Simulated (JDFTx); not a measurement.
# RhPb (P6/mmm) in JDFTx: reference runs

How does RhPb come out in PBEsol? The cell is run as given.

Everything below comes from runs of JDFTx 1.7.0 (patched build). Logs are shortened: lines on timing, memory, paths and dates and some standing lists are left out, and cuts for length are marked. The log counts tension as positive stress, the text compression.

### 1 The structure

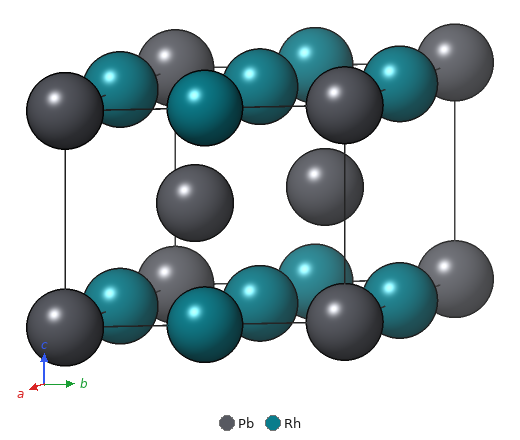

The structure, seen slightly off an axis (lead dark grey, rhodium blue).

### 2 Single point, PBEsol

RhPb.in

```
lattice \
   10.7298649356    -5.3649324678     0.0000000000 \
    0.0000000000     9.2923356134     0.0000000000 \
    0.0000000000     0.0000000000     8.3677072798
coords-type Lattice
ion Pb     0.0000000000     0.0000000000     0.0000000000 1
ion Pb     0.6666666667     0.3333333333     0.5000000000 1
ion Pb     0.3333333333     0.6666666667     0.5000000000 1
ion Rh     0.0000000000     0.5000000000     0.0000000000 1
ion Rh     0.5000000000     0.5000000000     0.0000000000 1
ion Rh     0.5000000000     0.0000000000     0.0000000000 1

ion-species pseudo/Pb.upf
ion-species pseudo/Rh.upf
elec-cutoff 44 352
elec-ex-corr gga-PBEsol
kpoint-folding 6 6 6
elec-smearing Fermi 0.0018374661
elec-n-bands 58
electronic-SCF nIterations 100 energyDiffThreshold 1e-09
electronic-minimize nIterations 30 energyDiffThreshold 1e-7
converge-empty-states yes
forces-output-coords Cartesian

dump-name run.$VAR
dump End Ecomponents EigStats BandEigs Kpoints Forces Stress
```

Potentials or basis: PseudoDojo-SR-PBEsol-0.4.1-standard with smoothed tails.

Command:

```
jdftx -c 1 -i RhPb.in -o RhPb.out
```

Output:

```text
*************** JDFTx 1.7.0 (patched build) ***************

Input parsed successfully to the following command list (including defaults):
[... the input with its defaults ...]

---------- Setting up symmetries ----------

Found 24 point-group symmetries of the bravais lattice
Found 24 space-group symmetries with basis
Applied RMS atom displacement 3.57662e-10 bohrs to make symmetries exact.

---------- Initializing the Grid ----------
R =
[      10.7299     -5.36493            0  ]
[            0      9.29234            0  ]
[            0            0      8.36771  ]
unit cell volume = 834.306
G =
[   0.585579   0.338084         -0  ]
[          0   0.676169          0  ]
[          0         -0   0.750885  ]
Minimum fftbox size, Smin = [  92  92  72  ]
Chosen fftbox size, S = [  96  96  72  ]

---------- Initializing tighter grid for wavefunction operations ----------
R =
[      10.7299     -5.36493            0  ]
[            0      9.29234            0  ]
[            0            0      8.36771  ]
unit cell volume = 834.306
G =
[   0.585579   0.338084         -0  ]
[          0   0.676169          0  ]
[          0         -0   0.750885  ]
Minimum fftbox size, Smin = [  68  68  52  ]
Chosen fftbox size, S = [  70  70  54  ]

---------- Exchange Correlation functional ----------
Initalized PBEsol GGA exchange.
Initalized PBEsol GGA correlation.

---------- Setting up pseudopotentials ----------
Width of ionic core gaussian charges (only for fluid interactions / plotting) set to 0

Reading pseudopotential file 'pseudo/Pb.upf':
  'Pb' pseudopotential, 'PBESOL' functional
  Generated using ONCVPSP code by D. R. Hamann
  14 valence electrons, 3 orbitals, 6 projectors, 1001 radial grid points, with lMax = 2
    5D    l: 2   occupation: 10.0   eigenvalue: -0.777665
    6S    l: 0   occupation:  2.0   eigenvalue: -0.444510
    6P    l: 1   occupation:  2.0   eigenvalue: -0.129233
  Core radius for overlap checks: 2.30 bohrs.

Reading pseudopotential file 'pseudo/Rh.upf':
  'Rh' pseudopotential, 'PBESOL' functional
  Generated using ONCVPSP code by D. R. Hamann
  17 valence electrons, 4 orbitals, 6 projectors, 1001 radial grid points, with lMax = 2
    4S    l: 0   occupation:  2.0   eigenvalue: -3.029281
    4P    l: 1   occupation:  6.0   eigenvalue: -1.851417
    4D    l: 2   occupation:  8.0   eigenvalue: -0.218779
    5S    l: 0   occupation:  1.0   eigenvalue: -0.158970
  Core radius for overlap checks: 1.34 bohrs.

Initialized 2 species with 6 total atoms.

Folded 1 k-points by 6x6x6 to 216 k-points.

---------- Setting up k-points, bands, fillings ----------
Reduced to 28 k-points under symmetry.
Computing the number of bands and number of electrons
Calculating initial fillings.
nElectrons:  93.000000   nBands: 58   nStates: 28

----- Setting up reduced wavefunction bases (one per k-point) -----
average nbasis = 11629.884 , ideal nbasis = 11630.507

---------- Setting up ewald sum ----------
Optimum gaussian width for ewald sums = 2.786079 bohr.
Real space sum over 891 unit cells with max indices [  4  4  5  ]
Reciprocal space sum over 2925 terms with max indices [  7  7  6  ]

---------- Allocating electronic variables ----------
Initializing wave functions:  linear combination of atomic orbitals
Note: number of bands (58) exceeds available atomic orbitals (57)
Pb pseudo-atom occupations:   s ( 2 )  p ( 2 )  d ( 10 )
Rh pseudo-atom occupations:   s ( 2 0 )  p ( 6 )  d ( 9 )
	FillingsUpdate:  mu: +0.511088435  nElectrons: 93.000000
LCAOMinimize: Iter:   0  F: -511.1643247716723977  |grad|_K:  1.598e-02  alpha:  1.000e+00
	FillingsUpdate:  mu: +1.014453026  nElectrons: 93.000000
LCAOMinimize: Iter:   1  F: -511.9998103759679111  |grad|_K:  8.151e-03  alpha:  4.578e-01  linmin:  1.631e-01  cgtest: -1.752e+00
LCAOMinimize: 	Bad step direction: g.d > 0.
[... 19 lines of inner loops ...]
LCAOMinimize: 	Predicted alpha/alphaT>3.000000, increasing alphaT to 7.880660e-01.
	FillingsUpdate:  mu: +0.606848796  nElectrons: 93.000000
LCAOMinimize: Iter:  10  F: -513.7293955644423704  |grad|_K:  8.724e-08  alpha:  8.696e-01  linmin: -9.912e-05  cgtest:  6.241e-03
LCAOMinimize: Converged (|Delta F|<1.000000e-06 for 2 iters).

-------- Electronic minimization -----------
Will mix electronic density at each iteration.
	FillingsUpdate:  mu: +0.606848796  nElectrons: 93.000000
	FillingsUpdate:  mu: +0.598140561  nElectrons: 93.000000
SCF: Cycle:  0   F: -513.881473839040609   dF: -1.521e-01   |Residual|: 2.403e-01   |deigs|: 4.543e-02
	FillingsUpdate:  mu: +0.575956902  nElectrons: 93.000000
SCF: Cycle:  1   F: -513.916165802452838   dF: -3.469e-02   |Residual|: 8.752e-02   |deigs|: 3.067e-02
	FillingsUpdate:  mu: +0.583053273  nElectrons: 93.000000
SCF: Cycle:  2   F: -513.946949602703512   dF: -3.078e-02   |Residual|: 4.527e-02   |deigs|: 1.251e-02
	FillingsUpdate:  mu: +0.580891291  nElectrons: 93.000000
SCF: Cycle:  3   F: -513.948177113445354   dF: -1.228e-03   |Residual|: 9.746e-03   |deigs|: 3.776e-03
	FillingsUpdate:  mu: +0.581098019  nElectrons: 93.000000
SCF: Cycle:  4   F: -513.948213176260538   dF: -3.606e-05   |Residual|: 1.871e-03   |deigs|: 7.455e-04
	FillingsUpdate:  mu: +0.581109119  nElectrons: 93.000000
SCF: Cycle:  5   F: -513.948215602639948   dF: -2.426e-06   |Residual|: 7.710e-04   |deigs|: 4.844e-05
	FillingsUpdate:  mu: +0.581138000  nElectrons: 93.000000
SCF: Cycle:  6   F: -513.948216137154077   dF: -5.345e-07   |Residual|: 2.605e-04   |deigs|: 3.434e-05
	FillingsUpdate:  mu: +0.581160591  nElectrons: 93.000000
SCF: Cycle:  7   F: -513.948216314603769   dF: -1.774e-07   |Residual|: 7.941e-05   |deigs|: 3.191e-05
	FillingsUpdate:  mu: +0.581160752  nElectrons: 93.000000
SCF: Cycle:  8   F: -513.948216371445142   dF: -5.684e-08   |Residual|: 3.048e-05   |deigs|: 1.155e-05
	FillingsUpdate:  mu: +0.581161721  nElectrons: 93.000000
SCF: Cycle:  9   F: -513.948216391356141   dF: -1.991e-08   |Residual|: 1.267e-05   |deigs|: 1.851e-05
	FillingsUpdate:  mu: +0.581162297  nElectrons: 93.000000
SCF: Cycle: 10   F: -513.948216398943259   dF: -7.587e-09   |Residual|: 9.355e-06   |deigs|: 4.839e-05
	FillingsUpdate:  mu: +0.581162813  nElectrons: 93.000000
SCF: Cycle: 11   F: -513.948216402152411   dF: -3.209e-09   |Residual|: 5.879e-06   |deigs|: 7.920e-05
	FillingsUpdate:  mu: +0.581162403  nElectrons: 93.000000
SCF: Cycle: 12   F: -513.948216403391143   dF: -1.239e-09   |Residual|: 4.017e-06   |deigs|: 7.088e-05
	FillingsUpdate:  mu: +0.581162471  nElectrons: 93.000000
SCF: Cycle: 13   F: -513.948216403790752   dF: -3.996e-10   |Residual|: 2.797e-06   |deigs|: 9.607e-05
	FillingsUpdate:  mu: +0.581162515  nElectrons: 93.000000
SCF: Cycle: 14   F: -513.948216403950028   dF: -1.593e-10   |Residual|: 1.888e-06   |deigs|: 4.075e-05
SCF: Converged (|Delta E|<1.000000e-09 for 2 iters).

Setting wave functions to eigenvectors of Hamiltonian
Converging empty states (this may take a while): |deigs|: 7.733e-04

# Stress tensor in Cartesian coordinates [Eh/a0^3]:
[  3.61881e-06            0            0  ]
[            0  3.61881e-06            0  ]
[            0            0 -3.97646e-05  ]

# Ionic positions in lattice coordinates:
ion Pb   0.000000000000000   0.000000000000000   0.000000000000000 1
ion Pb   0.666666666666667   0.333333333333333   0.500000000000000 1
ion Pb   0.333333333333333   0.666666666666667   0.500000000000000 1
ion Rh   0.000000000000000   0.500000000000000   0.000000000000000 1
ion Rh   0.500000000000000   0.500000000000000   0.000000000000000 1
ion Rh   0.500000000000000   0.000000000000000   0.000000000000000 1

# Forces in Cartesian coordinates:
force Pb   0.000000000000000   0.000000000000000   0.000000000000000 1
force Pb  -0.000000000000000   0.000000000000000   0.000000000000000 1
force Pb   0.000000000000000   0.000000000000000   0.000000000000000 1
force Rh  -0.000000000000000   0.000000000000000   0.000000000000000 1
force Rh   0.000000000000000  -0.000000000000000  -0.000000000000000 1
force Rh  -0.000000000000000  -0.000000000000000  -0.000000000000000 1

# Energy components:
   Eewald =     -379.5783268325192807
       EH =      130.8128712198394226
     Eloc =     -395.9252733027895488
      Enl =      -22.4980882087470597
      Exc =     -116.1306809791223600
 Exc_core =       48.5183902884607505
       KE =      220.8538220917289721
-------------------------------------
     Etot =     -513.9472857231492071
       TS =        0.0009306808008652
-------------------------------------
        F =     -513.9482164039500276

IonicMinimize: Iter:   0  F: -513.948216403950028  |grad|_K:       -nan
IonicMinimize: None of the convergence criteria satisfied after 0 iterations.

#--- Lowdin population analysis ---
# oxidation-state Pb +0.088 +0.034 +0.034
# oxidation-state Rh +0.040 +0.040 +0.040

Dumping 'run.eigStats' ...
	eMin: -2.285199 at state 0 ( [ +0.000000 +0.000000 +0.000000 ] spin 0 )
	HOMO: +0.580092 at state 22 ( [ +0.166667 +0.333333 +0.333333 ] spin 0 )
	mu  : +0.581163
	LUMO: +0.581383 at state 1 ( [ +0.000000 +0.000000 +0.166667 ] spin 0 )
	eMax: +1.008693 at state 3 ( [ +0.000000 +0.000000 +0.500000 ] spin 0 )
	HOMO-LUMO gap: +0.001290
	Optical gap  : +0.003224 at state 18 ( [ +0.166667 +0.166667 +0.333333 ] spin 0 )
Done!
```

It took 20 min on 1 thread of AMD EPYC 7R43 (Zen 3), shared host; peak memory 0.95 GiB.

What came out:

| Item | Value |
| --- | --- |
| Free energy | -13985.2434 eV |
| Pressure | 0.3 GPa |
| Band gap on the k mesh | none (metal or under the smearing width) |
